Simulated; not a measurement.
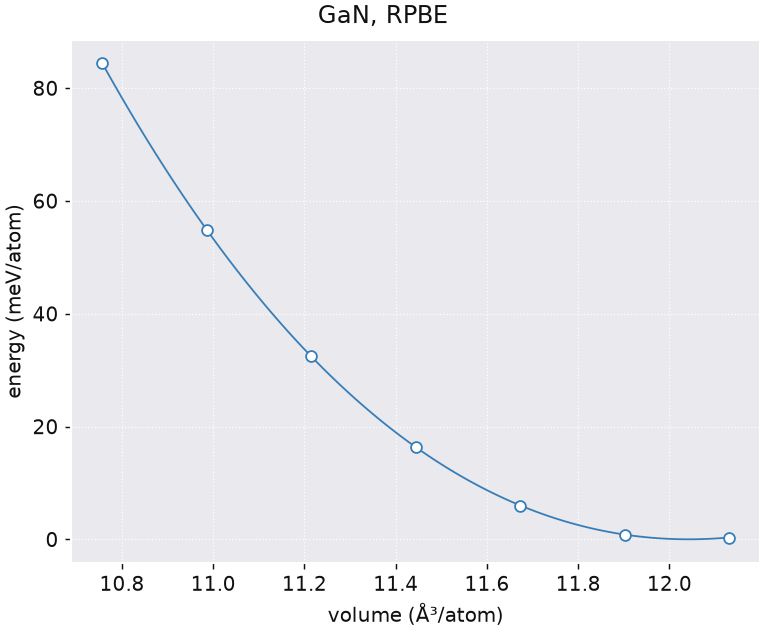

The picture above shows the energy against volume for GaN, space group F-43m (No. 216).

The given structure:
```xyz
2
Lattice="0.0000 2.2535 2.2535 2.2535 0.0000 2.2535 2.2535 2.2535 0.0000" Properties=species:S:1:pos:R:3 pbc="T T T"
Ga    0.0000    0.0000    0.0000
N     1.1268    1.1268    1.1268
```

Method: plane-wave DFT, no spin polarisation; energies at scaled volumes of the given cell, shape and fractions fixed, counted from the fit's minimum, third-order Birch-Murnaghan fit. Level: RPBE.

k mesh 10×10×10; occupations Fermi–Dirac; smearing width 0.05 eV; potentials built-in PAW; wave cutoff 420 eV; density cutoff 1680 eV.

From this curve and the settings, what does the calculation give for the pressure at the same points?

The pressure falls from 23.28 GPa at volume 10.76 Å³/atom to −1.15 GPa at 12.13 Å³/atom, and changes sign near 12.05 Å³/atom.

| volume (Å³/atom) | pressure (GPa) |
| --- | --- |
| 10.76 | 23.28 |
| 10.99 | 18.08 |
| 11.21 | 13.40 |
| 11.44 | 9.17 |
| 11.67 | 5.37 |
| 11.90 | 1.94 |
| 12.13 | −1.15 |

Limits of the calculation: the functional was run on potentials made for another functional.

Timing: the RPBE equation of state behind this (2 atoms in its input) needed 6 s of wall time on 2 threads of AMD EPYC 7B13 (Zen 3). The host was shared with other jobs. The program was a development build.
